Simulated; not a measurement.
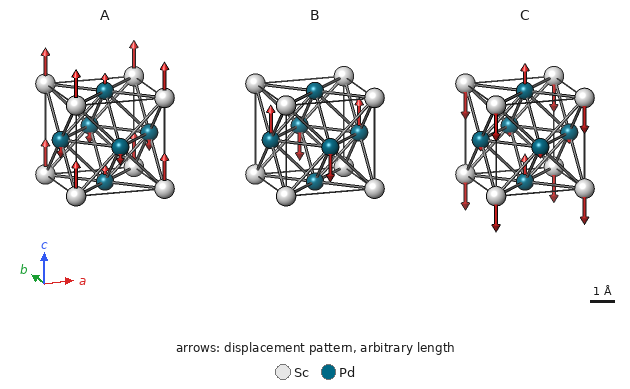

Modes of solid ScPd$_{3}$, space group Pm-3m (No. 221), at the zone centre (one member of each degenerate set). The red arrows give the relative displacements of the atoms. A ball-and-stick model of the cell of the calculation, seen slightly off an axis.

Method: DFT PBEsol, scalar-relativistic, plane waves, PAW.

The frequencies depend somewhat on the k-mesh and the smearing.

> Give the symmetry species and the selection rules of each.

A is T₁u, infrared-active by symmetry (215 cm⁻¹). B is T₂u, silent by symmetry (neither infrared- nor Raman-active) (141 cm⁻¹). C is T₁u, infrared-active by symmetry (167 cm⁻¹). The crystal has a centre of inversion, so no mode is both. In a metal the free carriers screen the infrared response.

Run time: a run of the PBEsol phonon calculation behind this took 4.2 min of wall time on one thread of Arm Neoverse V1, with a peak memory of 1.6 GiB. The host was shared, so the time is rough. The program was a development build.
